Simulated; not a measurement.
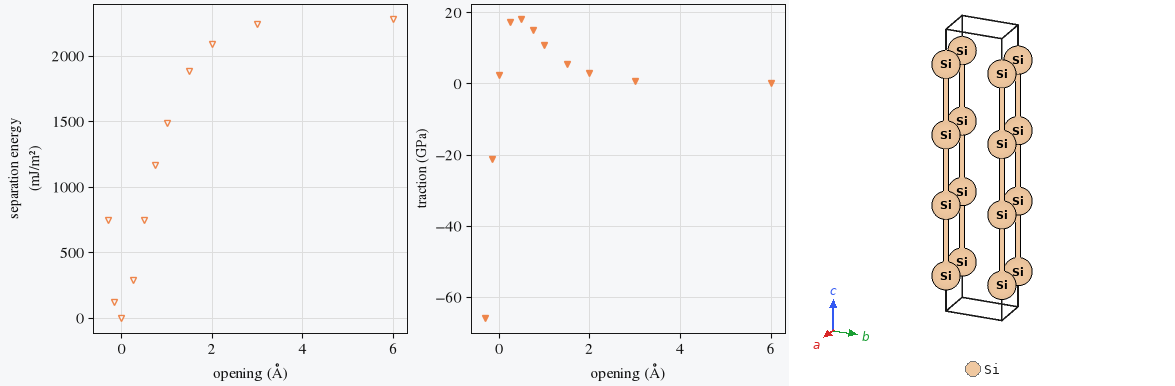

Caption: Separation energy and traction against opening for Si, space group P6/mmm (No. 191). The cell is drawn beside the plot.

The energy levels off at about 2280 mJ/m², the work of separating the two rigid halves, or 1140 mJ/m² for each new face on average. The energy rises on both sides of the starting structure, which is therefore the lowest of these points. The separation energy is 743.3 mJ/m² at opening −0.30 Å and 2282.4 mJ/m² at 6.00 Å; the lowest computed point is at opening 0.00 Å (0.0 mJ/m²). The traction goes from −65.86 GPa at opening −0.30 Å to 0.01 GPa at 6.00 Å, not monotonically, with a high of 18.22 GPa at 0.50 Å. The greatest sampled traction is 18.2 GPa.

Method: rigid opening of a crystal across a plane by lengthening cell vector c along the normal, one cut a cell, unrelaxed, by plane-wave density functional theory with PAW datasets, free energies less that of the undisturbed cell; scalar-relativistic. Level: r2SCAN, no spin polarisation.

```json
{"setting": "wave cutoff", "value": "500 eV"}
{"setting": "k mesh", "value": "26×26×6"}
{"setting": "occupations", "value": "Gaussian"}
{"setting": "smearing width", "value": "0.15 eV"}
{"setting": "k shift", "value": "(0, 0, 0) (mesh steps)"}
{"setting": "start", "value": "relaxed"}
{"setting": "height of the cut", "value": "0 (fraction of cell vector c)"}
```

Starting cell:
```yaml
crystal:
  lattice:
    - [-2.62900, 0.00000, 0.00000]
    - [-1.31450, -2.27678, 0.00000]
    - [0.00000, 0.00000, 9.97520]
  atoms:
    - { symbol: Si, position: [0.00000, 0.00000, 0.87500] }
    - { symbol: Si, position: [0.00000, 0.00000, 0.12500] }
    - { symbol: Si, position: [0.00000, 0.00000, 0.37500] }
    - { symbol: Si, position: [0.00000, 0.00000, 0.62500] }
```

Cost: 11 of the runs behind this (r2SCAN single point; inputs of 4 atoms) needed 6.8 to 13 s of wall time each (median 8.3 s), on 2 threads of AMD EPYC 9R45 (Zen 5). Launch command: `dft run input.yaml --threads 2 --pin off --max-ram 5120MiB --backend cpu --events-out ev --progress --plain --runs-dir out`. The hosts were shared with other jobs. The program was a development build.
